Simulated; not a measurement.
MoS$_{2}$

Input

```
crystal:
  lattice:
    - [3.226448123, 0.0, 0.0]
    - [-1.6132240615, 2.7941860385, 0.0]
    - [0.0, 0.0, 21.9557060374]
  atoms:
    - { symbol: Mo, position: [0.3333333333, 0.6666666667, 0.85116023] }
    - { symbol: Mo, position: [0.6666666667, 0.3333333333, 0.14883977] }
    - { symbol: S, position: [0.6666666667, 0.3333333333, 0.77962539] }
    - { symbol: S, position: [0.3333333333, 0.6666666667, 0.077251] }
    - { symbol: S, position: [0.6666666667, 0.3333333333, 0.922749] }
    - { symbol: S, position: [0.3333333333, 0.6666666667, 0.22037461] }
hamiltonian:
  xc: { exchange: rpw86, correlation: pbe }
  pseudopotentials: { kind: paw }
  dispersion: rvv10
kpoints:
  mp_grid: { grid: [10, 10, 2] }
scf:
  occupations: { method: fermi_dirac, width: 0.05 }
output:
  forces: true
  stress: true
  eigenvalues: true
  write_density: true
  write_potential: true
  elf: true
  volumetric_format: npy
```

Command:

```sh
dft run input.yaml --threads 2 --pin off --max-ram 5120MiB --backend cpu --events-out ev --progress --plain --runs-dir out
```

Below, planes, directions and counts refer to the conventional cell (a = 3.23 Å, b = 3.23 Å, c = 21.96 Å, α = 90.00°, β = 90.00°, γ = 120.00°).

Space group P-3m1; a cell that goes back to a database of computed crystals (as listed there, or changed since), not necessarily the ambient phase.

All numbers below come from Kohn-Sham DFT of a periodic cell, rPW86-PBE with rVV10, built-in PAW.

### What will maps of the valence pseudo-density and electron localisation function show?

Mo–S (2.44 Å): ρ at the midpoint is about 0.57 e/Å³; the ELF peaks at about 0.85 in the valence shell of S, 0.8 Å from its nucleus, and is about 0.45 at the midpoint.

### Metal or insulator at this level of theory?

It is gapped, with a Kohn–Sham gap of 1.3 eV on the k-point mesh (the band edges may lie off the mesh, which would make the gap smaller).

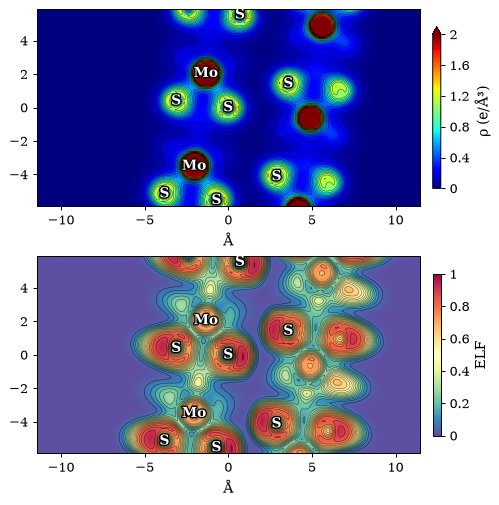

Computed valence pseudo-density and electron localisation function on the (111) plane of the conventional cell, in this order. Atoms just off the plane (Mo, 0.4 Å away and S, 0.5 Å away) can leave unmarked features too.

The run behind this (6 atoms in its input) took 5.5 s (wall time) on 2 threads of Intel Xeon Platinum 8581C (Emerald Rapids), with a peak memory of 0.67 GiB. The host was shared, and the program was a development build.
